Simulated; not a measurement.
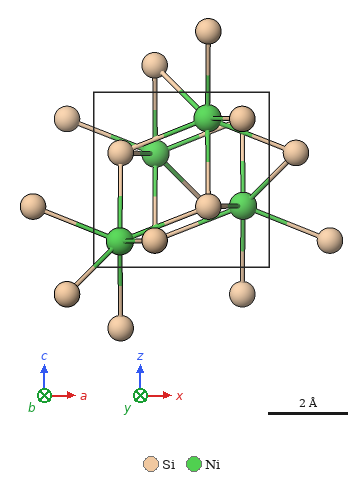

Energy scan for a crystal of SiNi (P2_13), in which the cell is strained in shear in the xz plane, with the atoms kept at their fractional coordinates. x, y and z are the Cartesian axes of the input. The picture shows the reference cell. A ball-and-stick model of the cell of the calculation, seen along the b axis.

Theory: DFT r2SCAN, scalar-relativistic, plane waves, PAW. (plane-wave cutoff 500 eV; k-point mesh 10 × 10 × 10; occupations gaussian; smearing width 0.15 eV; no spin polarisation). Energies (free energies at the smearing named) are counted from the relaxed crystal.

The input:
```yaml
crystal:
  lattice:
    - [4.4648149381, 0.0, 0.0]
    - [0.0, 4.4648149381, 0.0]
    - [0.0, 0.0, 4.4648149381]
  atoms:
    - { symbol: Si, position: [0.8469210539, 0.8469210539, 0.8469210539] }
    - { symbol: Si, position: [0.6530789461, 0.1530789461, 0.3469210539] }
    - { symbol: Si, position: [0.3469210539, 0.6530789461, 0.1530789461] }
    - { symbol: Si, position: [0.1530789461, 0.3469210539, 0.6530789461] }
    - { symbol: Ni, position: [0.1487251961, 0.1487251961, 0.1487251961] }
    - { symbol: Ni, position: [0.3512748039, 0.8512748039, 0.6487251961] }
    - { symbol: Ni, position: [0.6487251961, 0.3512748039, 0.8512748039] }
    - { symbol: Ni, position: [0.8512748039, 0.6487251961, 0.3512748039] }
basis:
  ecutwfc: 500
kpoints:
  mp_grid: { grid: [10, 10, 10] }
hamiltonian:
  xc: r2scan
scf:
  occupations: { method: gaussian, width: 0.15 }
output:
  forces: true
  stress: true
  eigenvalues: true
  write_density: true
  write_potential: true
  elf: true
  volumetric_format: npy
```

Command:
```bash
dft run input.yaml --threads 2 --pin off --max-ram 5120MiB --backend cpu --events-out ev --progress --plain --runs-dir out
```

**Give the energy at each point (the strain: −0.060, −0.030, 0.000, 0.015, 0.045).**

```csv
engineering shear strain,ΔE (meV/atom)
−0.060,10.5
−0.030,2.6
0.000,0.0
0.015,0.7
0.045,5.9
```

Of the computed points the lowest is at the strain 0.00, 0.0 meV/atom. At the ends of the scan the energy is 10.5 meV/atom (−0.06) and 5.9 meV/atom (0.045). The distortion takes the space group from P2_13 to P2_1. At the strain −0.06 the cell of the drawing goes a 4.465 → 4.467 Å, c 4.465 → 4.467 Å, β 90.0° → 93.4°.

The computed profile:

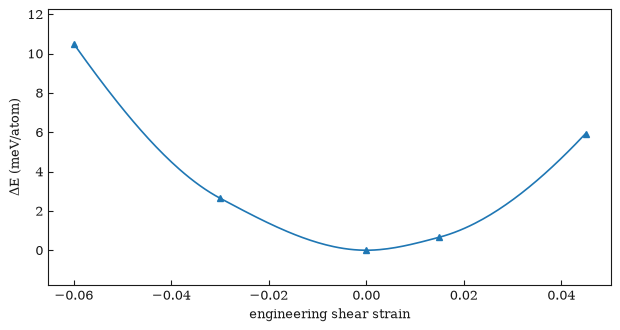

Limits of the set-up: an element that often carries a moment was run without spin polarisation.

Run times: 5 of the runs behind this (r2SCAN single point; inputs of 8 atoms) took 29 s to 1.9 min of wall time each (median 96 s), on 2 threads of Intel Xeon 6975P-C (Granite Rapids). The hosts were shared, so the times are rough. The program was a development build.
